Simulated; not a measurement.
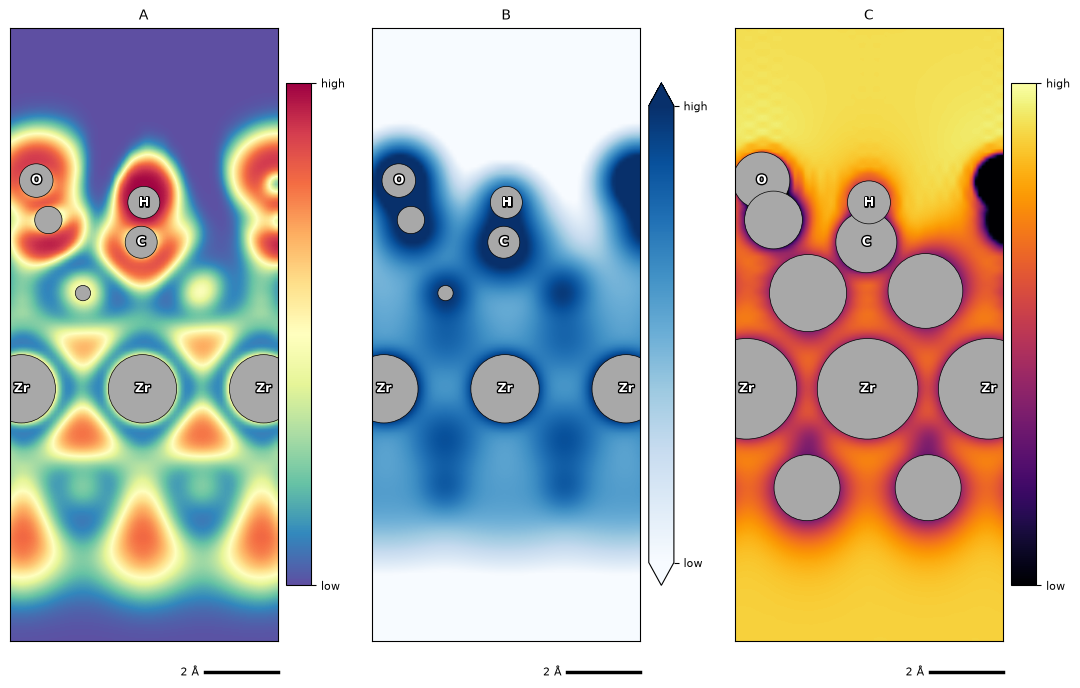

Zr₁₂H₂C₁₂O (slab): 3 fields on the (100) plane of the calculation cell, a cut from vacuum to vacuum, with unlabelled colour scales. Grey discs cover the atomic cores.

Relaxed with some atoms or directions held in place (force components of up to 1.6 eV/Å remain).

Computed with an electronic-structure code, DFT PBE, scalar-relativistic, plane waves, PAW.

The panels show electron localisation function, electrostatic potential energy of an electron and valence pseudo-density in some order. Assign them.

Panel A: electron localisation function. Panel B: valence pseudo-density. Panel C: electrostatic potential energy of an electron (low next to the atoms, rising into the space between them).

Cost: the PBE relaxation behind this (27 atoms in its input) took 22 min of wall time on 4 threads of Arm Neoverse V1, with a peak memory of 2.6 GiB. The host was shared, so the time is rough. The program was a development build.
